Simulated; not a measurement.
Consider BiPt.

Space group P6_3/mmc; the calculation finds a residual pressure of about 8 GPa at this fixed cell.

```
Bi Pt
1.0
     4.31500    0.00000    0.00000
    -2.15750    3.73690    0.00000
     0.00000    0.00000    5.49000
Bi Pt
2 2
Direct
  0.33333 0.66667 0.25000
  0.66667 0.33333 0.75000
  0.00000 0.00000 0.00000
  0.00000 0.00000 0.50000
```

Theory: DFT PBE, scalar-relativistic, plane waves, PAW.

Predict the deformation density (crystal less neutral atoms): where will charge gather?

Pt–Pt (2.75 Å): Δρ is +0.06 e/Å³ at the midpoint.
- Bi–Pt (2.84 Å): Δρ is +0.05 e/Å³ at the midpoint.
- Over the whole cell, outside the masked cores, the largest gain, 0.06 e/Å³, lies 1.3 Å from a platinum nucleus, and the largest loss lies at the edge of the masked core of Pt.
- The rearranged charge, half the integral of |Δρ|, is about 0.24 e an atom.
- Bader charges: Bi +0.71 and Pt −0.71 e. Among metals such charges hang on how the charge between the atoms is shared out.

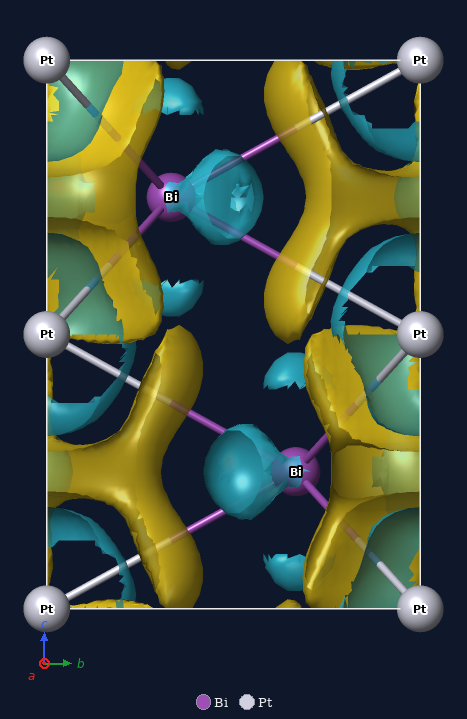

Computed deformation density: yellow surfaces at +0.03 and cyan ones at −0.03 e/Å³, in the conventional cell seen along the a axis (the regions close to the nuclei are left out).

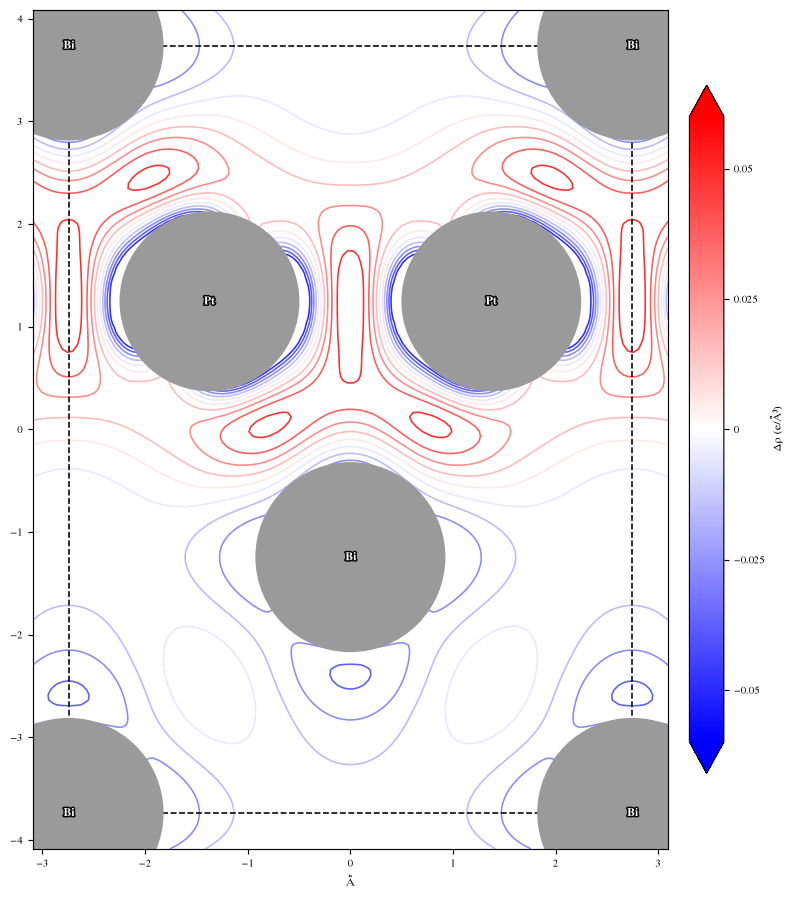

Computed deformation density: a map on the (110) plane of the conventional cell, with grey discs over the atomic cores.

Cores are masked to 0.9 Å (Bi) and 0.9 Å (Pt).

The plotted fields are those of the smooth pseudo-waves, so they aren't physical inside the PAW spheres.

Timing: the run behind this (4 atoms in its input) took 27 s (wall time) on one thread of Arm Neoverse V2, with a peak memory of 0.42 GiB. Command: `dft run input.yaml --threads 1 --pin off --max-ram 2560MiB --backend cpu --events-out ev --progress --plain --runs-dir out`. The host was shared, and the program was a development build.
